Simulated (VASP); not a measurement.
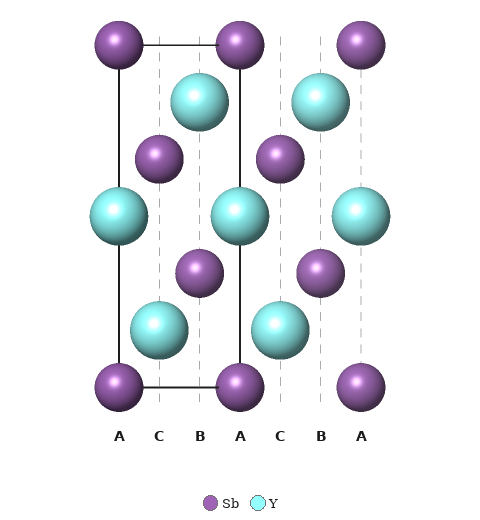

Projection along an edge of the hexagonal mesh, stacking direction [111] upwards. The dashed lines mark the three columns A (0, 0), B (1/3, 2/3) and C (2/3, 1/3). The box is the hexagonal cell of the face-centred cubic lattice. The sequence starts with the first layer at or above the cell's origin.

System YSb; source of the atomic positions: the end point of a relaxation with VASP Kohn-Sham DFT of a periodic cell, PBE, VASP PAW PBE potentials, materialsproject (VASP).

Give the sequence of layers in one repeat, with element and column.

Answer. Sb(A) – Y(C) – Sb(B) – Y(A) – Sb(C) – Y(B) (six layers in 10.75 Å).

How are the Sb layers alone stacked?

Answer. Sb layers alone: ABC, the cubic close-packed type.

Which positions between or in the Sb layers do the other atoms fill?

Answer. Y: three octahedral sites in each hexagonal cell.

Time and hardware: the PBE cell relaxation behind this (2 atoms in its input) needed 46 s (wall time) on one MPI rank of AMD EPYC 9R45 (Zen 5). Command: `mpirun -np 1 vasp_std > vasp.out`. The host was shared with other jobs, which can slow a run.
